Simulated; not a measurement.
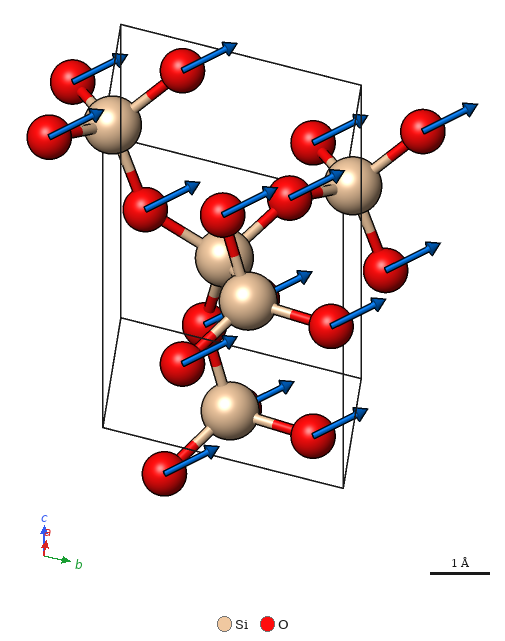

Solid SiO₂ (P3_121): the whole O sublattice is shifted rigidly, towards the nearest copy of atom 9 (O) at 2.628 Å, all else fixed. The picture shows the reference cell. The blue arrows give the direction of positive displacement. A ball-and-stick model of the cell of the calculation, reduced to other axes, seen from a free direction. Lengths and directions refer to the drawn axes.

These are results of DFT PBEsol, scalar-relativistic, plane waves, PAW, not measurements. (plane-wave cutoff 420 eV; k-point mesh 6 × 6 × 4; occupations gaussian; smearing width 0.05 eV; no spin polarisation). Energies (free energies at the smearing named) are counted from the relaxed crystal.

Input
```yaml
crystal:
  lattice:
    - [4.284748488, -2.4737402727, 4.61894e-05]
    - [4.284748488, 2.4737402727, 4.61894e-05]
    - [5.86619e-05, 0.0, 5.4404978745]
  atoms:
    - { symbol: Si, position: [0.4701833908, 0.0001134203, 0.1666673848] }
    - { symbol: Si, position: [0.5296136275, 0.4703863725, 0.5] }
    - { symbol: Si, position: [0.9998865797, 0.5298166092, 0.8333326152] }
    - { symbol: O, position: [0.2669304927, 0.5875811843, 0.7145415107] }
    - { symbol: O, position: [0.8544249406, 0.4125986452, 0.6187957064] }
    - { symbol: O, position: [0.5874013548, 0.1455750594, 0.3812042936] }
    - { symbol: O, position: [0.1453525262, 0.267161728, 0.0478989161] }
    - { symbol: O, position: [0.4124188157, 0.7330695073, 0.2854584893] }
    - { symbol: O, position: [0.732838272, 0.8546474738, 0.9521010839] }
basis:
  ecutwfc: 420
kpoints:
  mp_grid: { grid: [6, 6, 4] }
hamiltonian:
  xc: pbesol
scf:
  occupations: { method: gaussian, width: 0.05 }
output:
  forces: true
  stress: true
  eigenvalues: true
  write_density: true
  write_potential: true
  elf: true
  volumetric_format: npy
```

Command:
```bash
dft run input.yaml --threads 2 --pin off --max-ram 5120MiB --backend cpu --events-out ev --progress --plain --runs-dir out
```

Question: Give the energy at each point (the displacement: −0.5000, −0.3750, −0.2500, −0.1250, 0.0000, 0.1250, 0.2500, 0.3750, 0.4375, 0.5000 Å).

Answer:
| displacement (Å) | ΔE (eV/cell) |
| --- | --- |
| −0.5000 | 18.17 |
| −0.3750 | 8.85 |
| −0.2500 | 3.50 |
| −0.1250 | 0.81 |
| 0.0000 | 0.00 |
| 0.1250 | 0.81 |
| 0.2500 | 3.50 |
| 0.3750 | 8.84 |
| 0.4375 | 12.90 |
| 0.5000 | 18.16 |

The lowest computed point lies at the displacement 0.00 Å (0.00 eV/cell). The end points stand at 18.17 eV/cell (−0.50 Å) and 18.16 eV/cell (0.50 Å). The well is symmetric. At the highest point the shortest interatomic distance is 1.15 Å, against 1.62 Å in the reference. The distortion takes the space group from P3_121 to P1.

The computed profile:

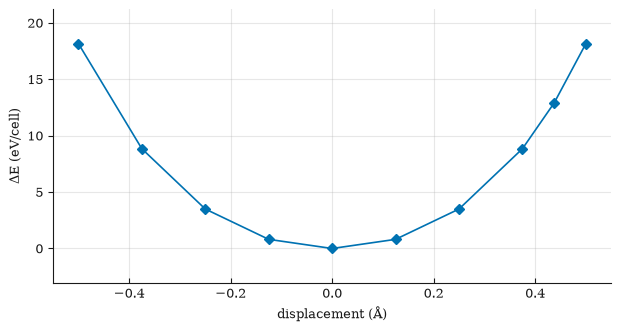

Timing: 10 of the runs behind this (PBEsol single point; inputs of 9 atoms) needed 18 to 31 s of wall time each (median 23 s), on 2 threads of Intel Xeon at 2.5 GHz (Skylake/Cascade Lake). The hosts were shared with other jobs. The program was a development build.
